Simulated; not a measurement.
## Single-point calculation, with input and output: NiH

- system: NiH (Fm-3m, 2 atoms in the cell)
- method: DFT, LDA, PAW with the program's default frozen-core files, scalar-relativistic, spin-polarised

The structure derives from a Materials Project entry. It belongs to a series of runs on one base structure; here: collinear moments, PAW files. Figures and captions count atoms from 1; the log counts them from 0 in places.

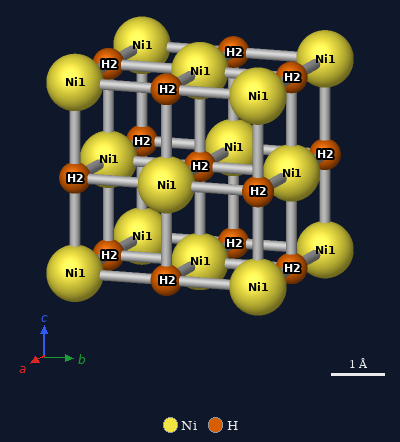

*The input geometry (ball-and-stick view of the cell 4 times as large as that of the calculation, set on its symmetry axes, seen slightly off an axis; atoms are numbered from 1 in the order of the input).*

## Input file
```yaml
crystal:
  lattice:
    - [0.0, 1.8386712457, 1.8386712457]
    - [1.8386712457, 0.0, 1.8386712457]
    - [1.8386712457, 1.8386712457, 0.0]
  atoms:
    - { symbol: Ni, position: [0.0, 0.0, 0.0], spin: 1.5 }
    - { symbol: H, position: [0.5, 0.5, 0.5] }
magnetization:
  spin_polarized: true
kpoints:
  mp_grid: { grid: [12, 12, 12] }
scf:
  occupations: { method: fermi_dirac, width: 0.05 }
  lower_state_search: "off"
hamiltonian:
  xc: lda
  pseudopotentials: { kind: paw }
output:
  forces: true
  stress: true
  eigenvalues: true
```

Hardware: 2 threads of Arm Neoverse V2, 24 GiB of memory available, shared host.

Launch command:
```bash
dft run input.yaml --threads 2 --pin off --max-ram 3072MiB --backend cpu --events-out ev --progress --plain --runs-dir out
```

## What the program printed
```
Engine: dft, aarch64-unknown-linux-gnu
Pseudopotentials: kind: paw
Pseudopotential: Ni, paw, valence charge 18, recommended cutoff 420 eV (normal), Ni.paw
Pseudopotential: H, paw, valence charge 1, recommended cutoff 420 eV (normal), H.paw
Functional definition: SPW92
  exchange = slater_x
  correlation = pw_c
Crystal: 2 atoms, lattice volume = 12.432 Å³
Basis set: ecut = 420 eV, 259 PW (Γ)
Bands: 15, of which v1, the nominal top of the filled ones, is band 10 counted from 1 (9 counted from 0)
Symmetry: 48 space group operations
Space group: Fm-3m (ITA 225), of the structure as read, at distance tolerance 2.3e-5 Å
Magnetic group: BNS 225.116 (UNI 1618), of the structure as read, at distance tolerance 2.3e-5 Å
k-points: 72 of 1728
Non-local potential: Ni, projectors of the file, l = 0: 3, l = 1: 2, l = 2: 3, l = 3: 1
Non-local potential: H, projectors of the file, l = 0: 2, l = 1: 1
PAW form: soft (Blöchl's): semilocal exchange-correlation on the pseudo side does not see the compensation charge
PAW frozen core: Ni, regenerated for the run's functional, and the local potential with it (the file was generated under x = pbe(κ = 0.804, μ = 0.2195149727645171), c = pbe(β = 0.06672455060314922))
PAW one-centre angular grid: Ni, 590 points (default); XC on 64 Gauss nodes
PAW one-centre angular grid: H, 110 points (default); XC on 64 Gauss nodes
Initial density: superposition of atomic densities (chi_scale 0.1, normalization cell)
Starting moments: Σ|m| = 1.5 μB on 1 of 2 sites
Initial wavefunctions: pseudopotential atomic-orbital guess
Functional: x = slater, c = lda
iter 1 solved again at ethr=9.15e-4 eV; its pass at ethr=3.10e-3 eV (dr2=1.74e-1 eV) is discarded
SCF iter   1: F=—  HF=-5788.993004 eV  |F-HF|=—  |Δ(HF+E_count)|=         —  Δρ=1.39e-1 (↑9.56e-2 ↓1.39e-1)  dr2=1.71e-1  dr2_m=1.55e0  M=0.461 μB ∫|m|=0.538 μB  β_m=0.30  ethr=9.15e-4  ⟨swp⟩=1.0  Hψ=13546  notcnv=0
preconditioner: auto → none  [metal: Δε(μ)=0.005 eV  Ē_g=16.879 eV  σ=0.050 eV  W_gap=0.03  n_scr=0 (ndim 8)  ℏωp=34.9 eV  f_vac=0.000  D(μ)=1.84/eV (n_scr^D=26)]
SCF iter   2: F=—  HF=-5789.087933 eV  |F-HF|=—  |Δ(HF+E_count)|=   9.49e-2  Δρ=9.11e-2 (↑9.11e-2 ↓8.91e-2)  dr2=1.32e-2  dr2_m=9.21e-1  M=0.416 μB ∫|m|=0.487 μB  β_m=0.30  ethr=9.01e-4  ⟨swp⟩=2.4  Hψ=3458  notcnv=0
SCF iter   3: F=—  HF=-5789.151792 eV  |F-HF|=—  |Δ(HF+E_count)|=   6.39e-2  Δρ=8.59e-2 (↑7.02e-2 ↓8.59e-2)  dr2=2.34e-2  dr2_m=6.92e-1  M=0.321 μB ∫|m|=0.393 μB  β_m=0.30  ethr=6.95e-5  ⟨swp⟩=2.5  Hψ=4228  notcnv=0  defer=93
SCF iter   4: F=—  HF=-5789.198128 eV  |F-HF|=—  |Δ(HF+E_count)|=   4.63e-2  Δρ=6.90e-2 (↑6.44e-2 ↓6.90e-2)  dr2=2.09e-3  dr2_m=5.07e-1  M=0.246 μB ∫|m|=0.318 μB  β_m=0.30  ethr=6.95e-5  ⟨swp⟩=2.0  Hψ=3118  notcnv=0  defer=106
SCF iter   5: F=—  HF=-5789.229604 eV  |F-HF|=—  |Δ(HF+E_count)|=   3.15e-2  Δρ=5.64e-2 (↑5.32e-2 ↓5.64e-2)  dr2=9.09e-4  dr2_m=3.42e-1  M=0.200 μB ∫|m|=0.265 μB  β_m=0.30  ethr=1.10e-5  ⟨swp⟩=2.4  Hψ=3238  notcnv=0  defer=106
SCF iter   6: F=—  HF=-5789.249696 eV  |F-HF|=—  |Δ(HF+E_count)|=   2.01e-2  Δρ=4.45e-2 (↑4.45e-2 ↓4.40e-2)  dr2=2.32e-5  dr2_m=2.23e-1  M=0.169 μB ∫|m|=0.226 μB  β_m=0.30  ethr=4.79e-6  ⟨swp⟩=1.8  Hψ=2948  notcnv=0  defer=106
SCF iter   7: F=—  HF=-5789.262531 eV  |F-HF|=—  |Δ(HF+E_count)|=   1.28e-2  Δρ=3.58e-2 (↑3.58e-2 ↓3.58e-2)  dr2=2.35e-6  dr2_m=1.46e-1  M=0.145 μB ∫|m|=0.193 μB  β_m=0.30  ethr=1.22e-7  ⟨swp⟩=2.3  Hψ=3705  notcnv=0  defer=107
Mixer restart at iter 7: flushing history
spin-set hold released at iteration 7 (site moments contracting): the magnetisation degrees of freedom join the quasi-Newton model from the next iteration; the mixer history was flushed
SCF iter   8: F=—  HF=-5789.270805 eV  |F-HF|=—  |Δ(HF+E_count)|=   8.27e-3  Δρ=2.92e-2 (↑2.92e-2 ↓2.92e-2)  dr2=2.75e-6  dr2_m=9.74e-2  M=0.124 μB ∫|m|=0.165 μB  β_m=0.49  ethr=1.23e-8  ⟨swp⟩=3.2  Hψ=4286  notcnv=0  defer=107
SCF iter   9: F=—  HF=-5789.286592 eV  |F-HF|=—  |Δ(HF+E_count)|=   1.58e-2  Δρ=9.62e-3 (↑9.62e-3 ↓9.05e-3)  dr2=2.61e-5  dr2_m=9.93e-3  M=0.042 μB ∫|m|=0.057 μB  β_m=0.79  ethr=1.23e-8  ⟨swp⟩=3.5  Hψ=5748  notcnv=0  defer=107
SCF iter  10: F=—  HF=-5789.288552 eV  |F-HF|=—  |Δ(HF+E_count)|=   1.96e-3  Δρ=1.79e-3 (↑6.63e-4 ↓1.79e-3)  dr2=4.03e-4  dr2_m=4.11e-5  M=0.002 μB ∫|m|=0.004 μB  β_m=0.67  ethr=1.23e-8  ⟨swp⟩=3.2  Hψ=4927  notcnv=0  defer=114
SCF iter  11: F=—  HF=-5789.288508 eV  |F-HF|=—  |Δ(HF+E_count)|=   4.48e-5  Δρ=1.14e-3 (↑1.14e-3 ↓4.95e-4)  dr2=1.70e-4  dr2_m=1.89e-5  M=0.001 μB ∫|m|=0.003 μB  β_m=0.59  ethr=1.23e-8  ⟨swp⟩=3.3  Hψ=4751  notcnv=0  defer=113
SCF iter  12: F=—  HF=-5789.288487 eV  |F-HF|=—  |Δ(HF+E_count)|=   2.04e-5  Δρ=2.81e-4 (↑2.81e-4 ↓2.27e-4)  dr2=1.61e-5  dr2_m=8.65e-7  M=-0.000 μB ∫|m|=0.001 μB  β_m=0.75  ethr=1.23e-8  ⟨swp⟩=2.2  Hψ=3583  notcnv=0  defer=113
SCF iter  13: F=—  HF=-5789.288485 eV  |F-HF|=—  |Δ(HF+E_count)|=   2.15e-6  Δρ=4.34e-5 (↑4.34e-5 ↓3.60e-5)  dr2=3.58e-7  dr2_m=3.84e-8  M=-0.000 μB ∫|m|=0.000 μB  β_m=0.88  ethr=1.23e-8  ⟨swp⟩=2.5  Hψ=3354  notcnv=0  defer=113
iter 14 did not close the SCF: its close was put off for a magnetic moment that had not settled (scf_convergence_deferred on its scf_iter line)
SCF iter  14: F=-5789.288485 eV  HF=-5789.288485 eV  |F-HF|=9.11e-9  |Δ(HF+E_count)|=   1.04e-8  Δρ=7.14e-6 (↑7.14e-6 ↓5.47e-6)  dr2=9.11e-9  dr2_m=6.91e-10  M=-0.000 μB ∫|m|=0.000 μB  β_m=0.91  ethr=5.26e-10  ⟨swp⟩=5.8  Hψ=8898  notcnv=0
SCF iter  15: F=-5789.288485 eV  HF=-5789.288485 eV  |F-HF|=7.28e-11  |Δ(HF+E_count)|=  9.88e-10  Δρ=6.05e-7 (↑6.05e-7 ↓4.24e-7)  dr2=7.65e-11  dr2_m=4.06e-12  M=0.000 μB ∫|m|=0.000 μB  ethr=4.80e-11  ⟨swp⟩=2.1  Hψ=6326  notcnv=0
the search or the solves at the SCF's close seem to have found levels that the self-consistency loop had missed (the run counts 1). By its estimate they hold under 1e-12 electrons; where the run keeps them, the occupations were computed again with them
WARN: the starting moments were not kept: the SCF closed with an absolute magnetisation of 1.4e-6 μB, where they sum to 1.5 μB in size (1 site). That is at most 0.1 of that sum. Measured as dr2_m measures the in/out step, that magnetisation stands 2.3e-12 eV from none, at or under the dr2_threshold of 1.0e-7 eV: it is no larger than a step whose dr2_m would equal this threshold. The system may hold no moment; this SCF shows only that its start led to no more than that. To try another start: raise the starting moments (crystal.atoms[].spin, magnetization.per_species, magnetization.initial_magnetization, or on a non-collinear deck that types none of these the spinor_matrix: blocks that start its atoms; where the total moment is fixed, keep their sum and leave initial_magnetization as it is; typed ones take the place of any that the run laid by itself, positive ones on a crystal's lanthanoids without a Hubbard term where scf.initial_density.shell_occupations: [] is typed) or, if the notice of its spin-set hold's release reads "site moments contracting" or "site moments show no strong build", lengthen the hold (scf.mixing.spin_hold: { on: { confirm: 4 } }). Each may lead to a state that holds a moment. A second SCF, from the converged charge density, with the starting moments and any scf.initial_density.shell_occupations laid on it anew, would have followed, and was not run: the deck does not ask for one (magnetization.retry_lost_moments is false, the default). To let it run, set magnetization.retry_lost_moments: true and run the deck again, where that key's refused combinations let it; where memory then withholds it, that run's warning says so.
SCF 1 converged in 15 iterations: F = -5789.288485 eV  dr2 = 7.65e-11
  greatest PAW one-centre occupation: 1.002 electrons in one spin orbital (limit 2), on the Ni atom at site 0 (counted from 0), in its partial waves of l = 1
```

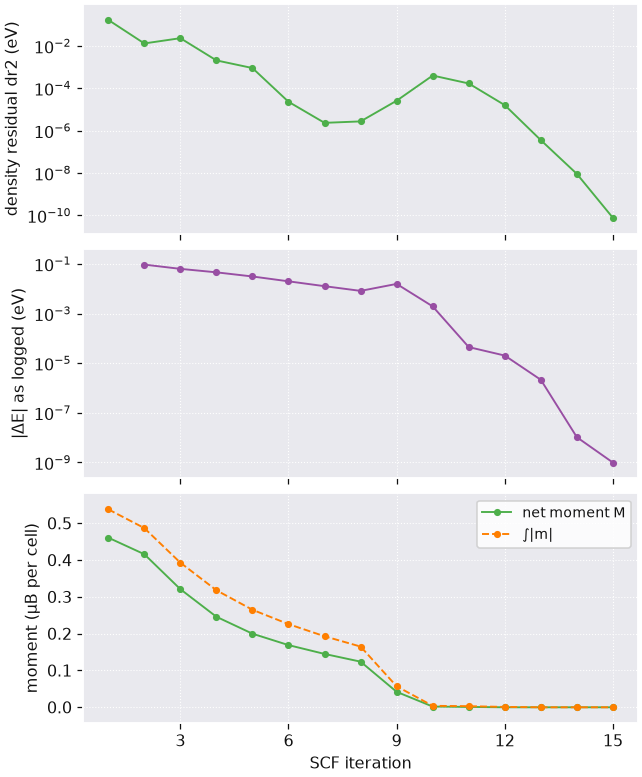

*Convergence of the self-consistent field: density residual dr2, size of the energy change and magnetic moment against the SCF iteration.*

The residual falls unevenly and jumps up by a factor of two or more 2 times on the way down. The net moment goes from 0.5 to 0.0 μB per cell, and ∫|m| falls to zero.

```
SCF converged after 15 iterations
Magnetization: 0.0000 μB (9.5000 up, 9.5000 down)
Absolute magnetization: 0.0000 μB (∫|ρ↑−ρ↓|, with the PAW one-centre terms)
Spin contamination: 0.0000 ħ² per cell (⟨S²⟩ above its minimum at these occupations)
Per-site moments (μB) at R_I (Å): [(7.220521777975188e-7, 0.75845188885125), (3.5208836360959406e-8, 0.75845188885125)]
Free energy (F): -5789.288485 eV
Harris-Foulkes:  -5789.288485 eV  (|F-HF|=7.28e-11)
Internal energy: -5789.282021 eV  (E = F + TS)
E sigma→0 (E₀):  -5789.285253 eV
Entropy (-TS):   -0.006464 eV (-3.232 meV/atom)
Fermi energy:    17.079475 eV
--- Per-component energies (eV) ---
  E_band       = -292.527428
  E_kinetic    = 299.602330
  E_local      = -3575.018893  (includes V_loc(G=0)·N_el)
  E_nonlocal   = 645.042220
  E_hartree    = 1497.016469
  E_xc         = -94.180921
  E_vxc        = -122.034332  (∫ρ·V_xc dr)
  E_paw        = -1567.958616  (= ΣΔE_a)
  E_vpaw       = -534.151572  (= ΣTr[D̂ρ^β])
  E_aug_tail   = -0.000772  (compensation charges beyond the density's cutoff)
  E_ewald      = -2994.217959
  E_core_change = 0.434120  (= ΣΔE_core)
  E_smearing   = -0.006464  (= −TS)
  E_closure    = -0.000000  (closes the sum)
  Σ components = -5789.288485   (vs F -5789.288485, Δ=0.00e0)
--- Forces (eV/Å), atoms counted from 1 ---
  atom   1  Ni    -0.00000000     0.00000000     0.00000000
  atom   2  H      0.00000000    -0.00000000     0.00000000
  max |Σ_I F_I| component: 2.14e-31 eV/Å
--- Stress (GPa, compression-positive) ---
       -7.761183      -0.000000       0.000000
        0.000000      -7.761183       0.000000
       -0.000000       0.000000      -7.761183
  P = ⅓ Tr σ = -7.7612 GPa (-77.612 kbar)
--- Band table (eV; the first three rows and the last of 144) ---
  k-point 0 ↑: bands = ["-85.2330", "-46.0039", "-46.0039", "-46.0039", "4.5310", "14.9377", "14.9377", "14.9377", "15.7953", "15.7953", "32.1749", "38.2824", "38.3182", "38.3182", "38.3182"]
  k-point 1 ↑: bands = ["-85.2316", "-46.0140", "-46.0053", "-46.0053", "4.7628", "14.8611", "14.9898", "14.9898", "15.7648", "15.7648", "30.9670", "36.8330", "38.1303", "38.1303", "39.1113"]
  k-point 2 ↑: bands = ["-85.2279", "-46.0415", "-46.0092", "-46.0092", "5.4452", "14.6382", "15.0742", "15.0742", "15.7473", "15.7473", "28.4054", "34.6889", "37.7712", "37.7712", "40.8243"]
  k-point 71 ↓: bands = ["-85.2060", "-46.1017", "-46.1017", "-46.0612", "10.1287", "14.0902", "14.0902", "15.5605", "16.7783", "20.3619", "22.4657", "22.4657", "24.8524", "39.8436", "43.1033"]
```

## Results in brief

| quantity | value |
| --- | --- |
| outcome | converged |
| space group (tolerance 0.01 Å) | Fm-3m (225) |
| electrons treated | 19 |
| free energy | −5789.2885 eV |
| Fermi energy | 17.079 eV |
| net moment of the cell | 0.00 μB |
| integrated absolute moment | 0.00 μB |
| pressure | −7.76 GPa |
| largest force (length of the vector) | under 0.001 eV/Å |
| wall time | 1.7 s (CPU time 3.2 s) |
| peak memory | 0.26 GiB |

The program warns: some starting moments were not kept. The cell is under a tension of 7.8 GPa at this level, so it is not at its equilibrium volume.
